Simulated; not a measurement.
System: SnTe.

Input file:

```
crystal:
  lattice:
    - [3.8258851498, 0.0, 0.0]
    - [0.0, 3.8258851498, 0.0]
    - [0.0, 0.0, 3.8258851498]
  atoms:
    - { symbol: Sn, position: [0.0377265813, 0.0377265813, 0.0377265813] }
    - { symbol: Te, position: [0.5, 0.5, 0.5] }
basis:
  ecutwfc: 420
kpoints:
  mp_grid: { grid: [16, 16, 16] }
hamiltonian:
  xc: pbe
  dispersion: d3bj
scf:
  occupations: { method: gaussian, width: 0.15 }
output:
  forces: true
  stress: true
  eigenvalues: true
  write_density: true
  write_potential: true
  elf: true
  volumetric_format: npy
```

Launched as:

```sh
dft run input.yaml --threads 1 --pin off --max-ram 2560MiB --backend cpu --events-out ev --progress --plain --runs-dir out
```

Below, planes, directions and counts refer to the conventional cell (a = 5.41 Å, b = 5.41 Å, c = 6.63 Å, α = 90.00°, β = 90.00°, γ = 120.00°).

Space group R3m; a structure from a database of computed crystals, not necessarily the ambient phase; changed on purpose from its base cell (all Sn atoms moved -0.250 Å, as atom 1 towards its neighbour atom 2 (Te) at 3.313 A).

All numbers below come from an electronic-structure code, DFT PBE+D3(BJ), scalar-relativistic, plane waves, PAW.

> What can the converged valence pseudo-density and electron localisation function tell about the bonding?

Sn–Te (3.06 Å): ρ is about 0.26 e/Å³ halfway; the ELF peaks at about 0.65 in the valence shell of Te, 1.3 Å from its nucleus, and is about 0.50 at the midpoint.

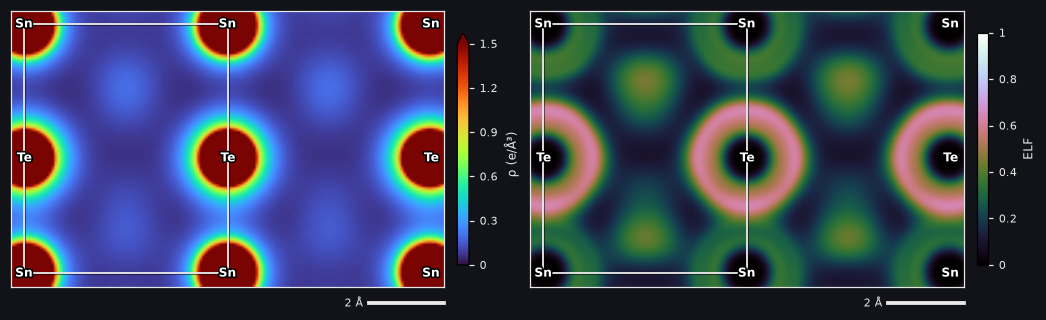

Computed valence pseudo-density and electron localisation function on the (010) plane of the conventional cell, in this order. 

Core electrons are frozen (PAW), and the valence fields are smoothed inside the atomic spheres.

The PBE+D3(BJ) single point behind this (2 atoms in its input) took 66 s of wall time on one thread of Arm Neoverse V1, with a peak memory of 0.67 GiB. The host was shared with other jobs. The program was a development build.
